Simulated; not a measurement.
**AlGaN2: one change and its effect**

System: AlGaN2 (C2, 4 atoms in the cell).
Method of the first run: DFT LDA, scalar-relativistic, plane waves, PAW, no spin polarisation.

The structure derives from a Materials Project entry. Text and figures count atoms from 1; the logs count them from 0 in places.

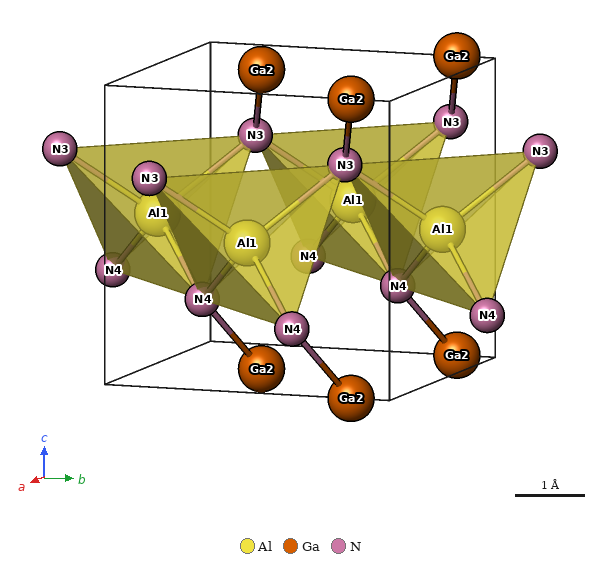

The structure (polyhedral view of the cell 2 times as large as that of the calculation, set on its symmetry axes, seen slightly off an axis; polyhedra are completed across the faces of the cell; atoms are numbered from 1 in the order of the input). An atom can appear more than once, as a periodic image.

### Input, the first run
```yaml
crystal:
  lattice:
    - [3.1408770487, 0.0, 0.0]
    - [0.0, 3.1408770487, 0.0]
    - [0.0, 0.0, 4.42383794]
  atoms:
    - { symbol: Al, position: [0.5, 0.5, 0.5] }
    - { symbol: Ga, position: [-0.1350782161, -0.1350782161, 0.0] }
    - { symbol: "N", position: [0.5, 0.0, 0.73826481] }
    - { symbol: "N", position: [0.0, 0.5, 0.26173519] }
basis:
  ecutwfc: 420
kpoints:
  mp_grid: { grid: [8, 8, 6] }
hamiltonian:
  xc: lda
scf:
  occupations: { method: gaussian, width: 0.05 }
output:
  forces: true
  stress: true
  eigenvalues: true
```

Command:
```bash
dft run input.yaml --threads 2 --pin off --max-ram 5120MiB --backend cpu --events-out ev --progress --plain --runs-dir out
```

Hardware: 2 threads of Intel Xeon @ 2.50GHz (Skylake/Cascade Lake), 189 GiB of memory available, shared host.

### Output, shortened to warnings, some set-up lines, iterations and results (the first run)
```
Basis set: ecut = 420 eV, 855 PW (Γ)
Symmetry: 2 space group operations
k-points: 114 of 384 (time reversal used)
Initial density: superposition of atomic densities (neutral atoms: chi_scale 0, normalization atom), corrected by the library's trained network
[...]
SCF iter   1: F=—  HF=-4970.027383 eV  |F-HF|=—  |Δ(HF+E_count)|=         —  Δρ=1.04e-2  dr2=4.65e-2  ethr=1.77e-3  ⟨swp⟩=5.3  Hψ=9953  notcnv=0
SCF iter   2: F=—  HF=-4970.014127 eV  |F-HF|=—  |Δ(HF+E_count)|=   1.33e-2  Δρ=2.77e-3  dr2=2.21e-3  ethr=1.79e-4  ⟨swp⟩=3.0  Hψ=4663  notcnv=0
SCF iter   3: F=—  HF=-4970.013483 eV  |F-HF|=—  |Δ(HF+E_count)|=   6.44e-4  Δρ=1.11e-3  dr2=1.88e-4  ethr=8.52e-6  ⟨swp⟩=2.9  Hψ=3396  notcnv=0
SCF iter   4: F=—  HF=-4970.013446 eV  |F-HF|=—  |Δ(HF+E_count)|=   3.75e-5  Δρ=2.15e-4  dr2=1.88e-5  ethr=7.23e-7  ⟨swp⟩=2.3  Hψ=3280  notcnv=0
SCF iter   5: F=—  HF=-4970.013431 eV  |F-HF|=—  |Δ(HF+E_count)|=   1.49e-5  Δρ=5.39e-5  dr2=6.73e-7  ethr=7.24e-8  ⟨swp⟩=2.0  Hψ=3420  notcnv=0
SCF iter   6: F=-4970.013431 eV  HF=-4970.013431 eV  |F-HF|=1.43e-8  |Δ(HF+E_count)|=   6.33e-8  Δρ=5.26e-6  dr2=1.69e-8  ethr=3.85e-10  ⟨swp⟩=5.0  Hψ=9171  notcnv=0
SCF 1 converged in 6 iterations: F = -4970.013431 eV  dr2 = 1.69e-8
SCF converged after 6 iterations
Free energy (F): -4970.013431 eV
Harris-Foulkes:  -4970.013431 eV  (|F-HF|=1.43e-8)
Internal energy: -4970.013431 eV  (E = F + TS)
E sigma→0 (E₀):  -4970.013431 eV
Fermi energy:    9.567847 eV
--- Per-component energies (eV) ---
  E_band       = -14.056639
  E_kinetic    = 408.918862
  E_local      = -2516.483798  (includes V_loc(G=0)·N_el)
  E_nonlocal   = 533.682889
  E_hartree    = 1131.029292
  E_xc         = -230.005384
  E_vxc        = -243.610516  (∫ρ·V_xc dr)
  E_paw        = -2593.293444  (= ΣΔE_a)
  E_vpaw       = -458.626865  (= ΣTr[D̂ρ^β])
  E_aug_tail   = 0.000087  (compensation charges beyond the density's cutoff)
  E_ewald      = -1705.806220
  E_core_change = 1.944285  (= ΣΔE_core)
  E_smearing   = -0.000000  (= −TS)
  E_closure    = 0.000000  (closes the sum)
  Σ components = -4970.013431   (vs F -4970.013431, Δ=0.00e0)
--- Forces (eV/Å), atoms counted from 1 ---
  atom   1  Al    -0.54943961    -0.54943961     0.00000000
  atom   2  Ga     3.50828081     3.50828081     0.00000000
  atom   3  N     -3.28834142     0.32950259    -2.53520353
  atom   4  N      0.32950259    -3.28834142     2.53520353
  max |Σ_I F_I| component: 2.37e-6 eV/Å
--- Stress (GPa, compression-positive) ---
        5.187296      -8.722534      13.446349
       -8.722534       5.187296     -13.446349
       13.446348     -13.446348      24.108795
  P = ⅓ Tr σ = 11.4945 GPa (114.945 kbar)
```

The second run used a changed input.

### The two runs side by side

```tsv
quantity	the first run	the second run
outcome	converged	converged
free energy per atom (eV)	−1242.5034	−1242.8334
gap on the mesh (eV)	2.38	2.70
pressure (GPa)	11.49	−0.08
largest force (eV/Å)	4.961	3.421
SCF iterations	6	6
irreducible k-points	114	114
plane waves at Γ	855	855
wall time (shared host)	11 s	11 s
```

Which change of the input explains these differences?

The change (lines with − go, lines with + come):
```diff
-    - { symbol: Ga, position: [-0.1350782161, -0.1350782161, 0.0] }
+    - { symbol: Ga, position: [-0.067539108, -0.067539108, 0.0] }
```

With the same functional and potentials, the second run lies 330.1 meV per atom lower. The gap on the mesh goes from 2.38 to 2.70 eV. The pressure goes from 11.49 to −0.08 GPa. The largest force goes from 4.961 to 3.421 eV/Å. The number of SCF iterations is the same.

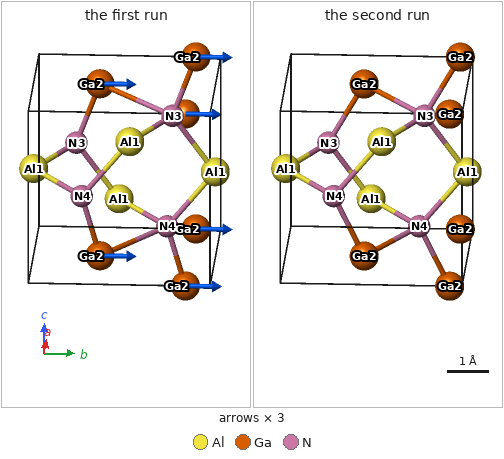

The two input geometries at one scale (ball-and-stick view of the cell 2 times as large as that of the calculation, set on its symmetry axes, seen at an oblique angle). The blue arrows on the first give the shifts of the atoms relative to the cell, magnified 3 times. The largest move is that of Ga2, 0.30 Å. Al and N stay in place. The cell stays as it was. Among the contacts that change: Ga2–N3 2.345 → 2.136 Å.

### Output, shortened to warnings, some set-up lines, iterations and results (the second run)
```
Basis set: ecut = 420 eV, 855 PW (Γ)
Symmetry: 2 space group operations
k-points: 114 of 384 (time reversal used)
Initial density: superposition of atomic densities (neutral atoms: chi_scale 0, normalization atom), corrected by the library's trained network
[...]
SCF iter   1: F=—  HF=-4971.349380 eV  |F-HF|=—  |Δ(HF+E_count)|=         —  Δρ=1.10e-2  dr2=5.28e-2  ethr=1.77e-3  ⟨swp⟩=5.4  Hψ=9768  notcnv=0
SCF iter   2: F=—  HF=-4971.334590 eV  |F-HF|=—  |Δ(HF+E_count)|=   1.48e-2  Δρ=2.88e-3  dr2=2.35e-3  ethr=2.03e-4  ⟨swp⟩=2.8  Hψ=4029  notcnv=0
SCF iter   3: F=—  HF=-4971.333837 eV  |F-HF|=—  |Δ(HF+E_count)|=   7.53e-4  Δρ=1.09e-3  dr2=1.80e-4  ethr=9.04e-6  ⟨swp⟩=2.6  Hψ=3241  notcnv=0
SCF iter   4: F=—  HF=-4971.333789 eV  |F-HF|=—  |Δ(HF+E_count)|=   4.75e-5  Δρ=2.10e-4  dr2=1.91e-5  ethr=6.91e-7  ⟨swp⟩=2.8  Hψ=3389  notcnv=0
SCF iter   5: F=—  HF=-4971.333769 eV  |F-HF|=—  |Δ(HF+E_count)|=   2.02e-5  Δρ=3.59e-5  dr2=3.14e-7  ethr=7.36e-8  ⟨swp⟩=2.0  Hψ=3420  notcnv=0
SCF iter   6: F=-4971.333769 eV  HF=-4971.333769 eV  |F-HF|=1.06e-8  |Δ(HF+E_count)|=   1.76e-8  Δρ=4.67e-6  dr2=1.43e-8  ethr=3.85e-10  ⟨swp⟩=5.0  Hψ=9040  notcnv=0
SCF 1 converged in 6 iterations: F = -4971.333769 eV  dr2 = 1.43e-8
SCF converged after 6 iterations
Free energy (F): -4971.333769 eV
Harris-Foulkes:  -4971.333769 eV  (|F-HF|=1.06e-8)
Internal energy: -4971.333769 eV  (E = F + TS)
E sigma→0 (E₀):  -4971.333769 eV
Fermi energy:    9.594355 eV
--- Per-component energies (eV) ---
  E_band       = -9.341515
  E_kinetic    = 406.354380
  E_local      = -2483.554977  (includes V_loc(G=0)·N_el)
  E_nonlocal   = 534.735831
  E_hartree    = 1119.469840
  E_xc         = -228.714240
  E_vxc        = -242.098247  (∫ρ·V_xc dr)
  E_paw        = -2596.021862  (= ΣΔE_a)
  E_vpaw       = -463.721391  (= ΣTr[D̂ρ^β])
  E_aug_tail   = 0.000028  (compensation charges beyond the density's cutoff)
  E_ewald      = -1725.547055
  E_core_change = 1.944285  (= ΣΔE_core)
  E_smearing   = -0.000000  (= −TS)
  E_closure    = 0.000000  (closes the sum)
  Σ components = -4971.333769   (vs F -4971.333769, Δ=0.00e0)
--- Forces (eV/Å), atoms counted from 1 ---
  atom   1  Al    -0.26444669    -0.26444669     0.00000000
  atom   2  Ga     2.41902796     2.41902796     0.00000000
  atom   3  N     -1.91109296    -0.24347434    -0.61318488
  atom   4  N     -0.24347434    -1.91109296     0.61318488
  max |Σ_I F_I| component: 1.40e-5 eV/Å
--- Stress (GPa, compression-positive) ---
       -1.742690      -2.533779       6.129057
       -2.533779      -1.742690      -6.129057
        6.129057      -6.129057       3.235494
  P = ⅓ Tr σ = -0.0833 GPa (-0.833 kbar)
```
